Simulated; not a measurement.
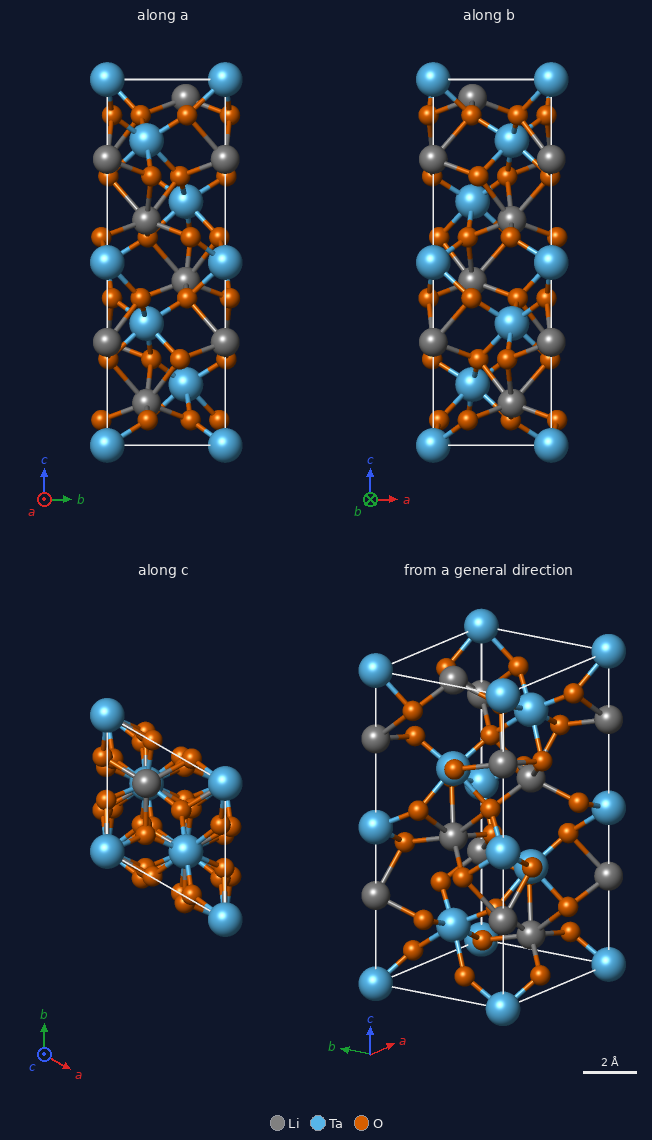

Structure drawing (ball-and-stick), viewed along the a axis, along the b axis, along the c axis and from a general direction. The wireframe shows the conventional unit cell.

Sticks mark Li–O up to 2.52 Å, O–Ta up to 2.42 Å (cut-off distances).

The composition is LiTaO$_{3}$.

### What are the neighbours of Li?

Each Li has six O at about 2.1 to 2.3 Å.

### To which atoms is each O bonded?

Each O has two Li and two Ta (about 2.1 to 2.3 Å to Li, 1.9 to 2.1 Å to Ta).

### What kind of network do the bonds form?

The bonds build a three-dimensional framework.

Starting structure: a structure listed in the Materials Project. The geometry comes from a coarse first relaxation with DFT PBE, scalar-relativistic, plane waves, PAW.

Timing: the PBE cell relaxation behind this (10 atoms in its input) took 2.6 min of wall time on one thread of Intel Xeon at 2.5 GHz (Skylake/Cascade Lake), with a peak memory of 0.45 GiB. The host was shared, so the time is rough. The program was a development build.
